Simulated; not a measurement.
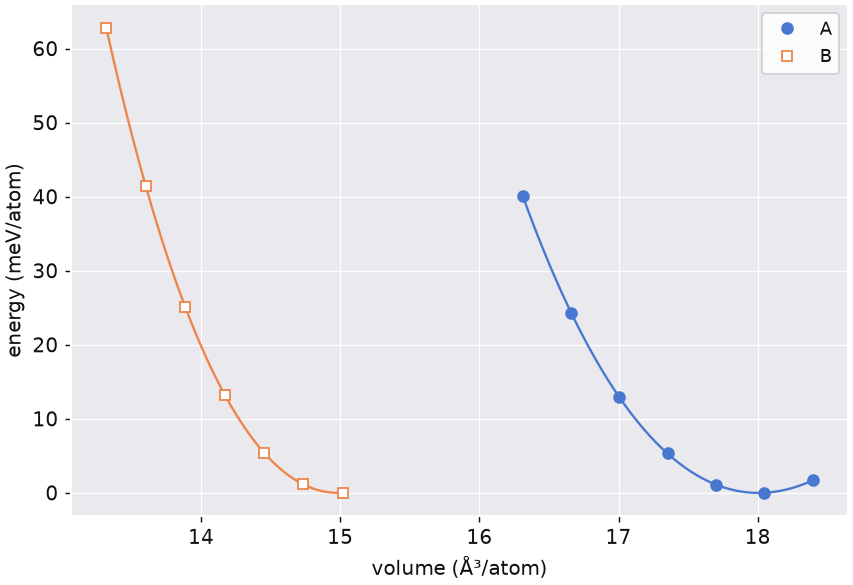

The figure compares two calculations of the energy against volume, each curve from its own zero. The first is for HgF₂, space group Fm-3m (No. 225).

The cell holds 3 atoms.

How it was computed, with an electronic-structure code: plane-wave DFT, no spin polarisation; energies at scaled volumes of the given cell, shape and fractions fixed, counted from the fit's minimum, third-order Birch-Murnaghan fit. Level: PBE.

k mesh 8×8×8; occupations Fermi–Dirac; smearing width 0.05 eV; potentials built-in PAW; wave cutoff 420 eV; density cutoff 1680 eV.

In the second, Hg is replaced by Pb on all its sites, which gives PbF₂ in the same structure. The second calculation uses k mesh 8×8×8.

**Which of A and B is the second calculation, and what did the change do?**

A. The equilibrium volume rises from 14.98 to 18.01 Å³/atom (+20 %) and the bulk modulus falls from 86.1 to 67.0 GPa (−22 %).

For HgF₂, limits of the calculation: the fit and the printed pressures may not fully agree, or the minimum may lie near the end of the range; spin-orbit coupling left out, heavy elements.

For PbF₂, limits of the calculation: spin-orbit coupling left out, heavy elements.

V0 and the bulk modulus come from third-order Birch–Murnaghan fits.

Of two timed runs behind this (PBE equation of state; inputs of 3 atoms), the shorter took 5.2 s of wall time and the longer 13 s, on 1 to 2 threads of Arm Neoverse V2 or Intel Xeon at 2.3 GHz. The hosts were shared, and the program was a development build.
